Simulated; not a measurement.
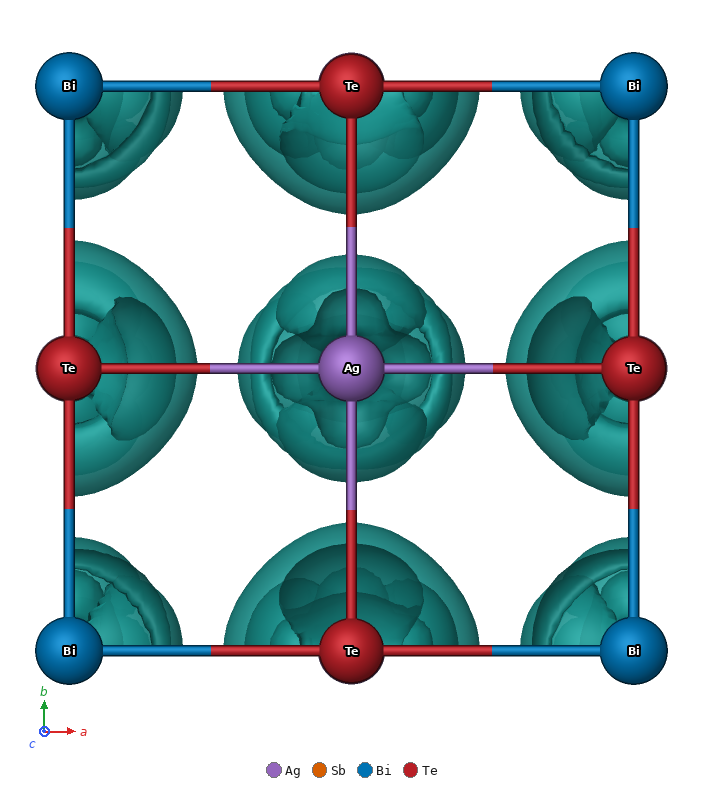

Ag$_{2}$BiSbTe$_{4}$. Density of the Kohn–Sham states from −0.25 to +0.25 eV about the Fermi level (the states at the Fermi level), scaled to one electron a cell: teal surface at 0.01 1/Å³, in the conventional cell seen along the c axis.

Space group I-4m2. Spin-orbit coupling, left out here, splits and shifts the levels of such heavy elements, by tenths of an eV up to several eV. The cell comes from a database of computed structures, not from a measurement.

The calculation used an electronic-structure code, DFT PBE, scalar-relativistic, plane waves, PAW.

In a PAW calculation such maps are meaningful between the atoms, not at the nuclei.

Q: What is the character of these states?

A: Projected on a minimal set of atomic orbitals (Löwdin), they are Te 5p (55 %), Sb 5p (15 %) and Bi 6p (15 %).
In space (atomic cells sized by Bader volumes) the density divides as Te about 60 %, Sb about 15 %, Ag about 15 % and Bi about 10 %.

Of two timed runs behind this (inputs of 8 atoms), the shorter took 1.8 min of wall time and the longer 2.3 min, on 2 threads of Arm Neoverse N1. The hosts were shared, so the times are rough. The program was a development build.
